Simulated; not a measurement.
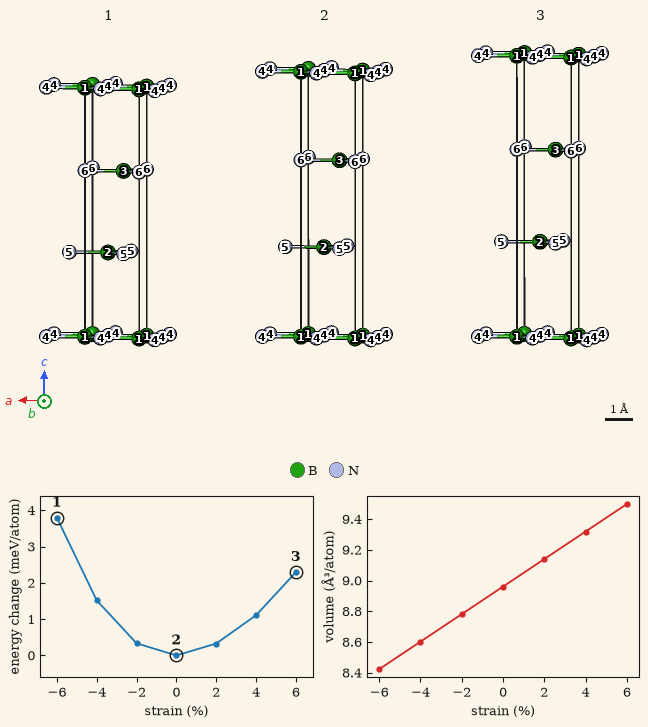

Members of a series of calculations on solid BN (set up in R3m), marked on the first curve. The picture is a ball-and-stick view of the cell of the calculation, seen from a free direction.

All numbers below come from DFT PBE+D3(BJ), scalar-relativistic, plane waves, PAW. Settings: plane-wave cutoff 420 eV; k-point mesh 12 × 12 × 4; occupations gaussian; smearing width 0.02 eV; no spin polarisation.

Q: Describe the series.

A: Strain along c alone, the other axes held, atoms relaxed. 1 (strain −6.0 %): energy change 3.8 meV/atom, volume 8.42 Å³ per atom. 2 (strain 0.0 %): energy change 0.0 meV/atom, volume 8.96 Å³ per atom. 3 (strain 6.0 %): energy change 2.3 meV/atom, volume 9.50 Å³ per atom. The rest compares 1 with 3. The volume changes by +12.8 %, with a = b unchanged at 2.506 Å, c 9.292 → 10.478 Å (+12.8 %). 

Time and hardware: 7 of the runs behind this (inputs of 6 atoms) took 4.9 to 15 s of wall time each (median 13 s), on one thread of Arm Neoverse V2. The hosts were shared with other jobs. The program was a development build.
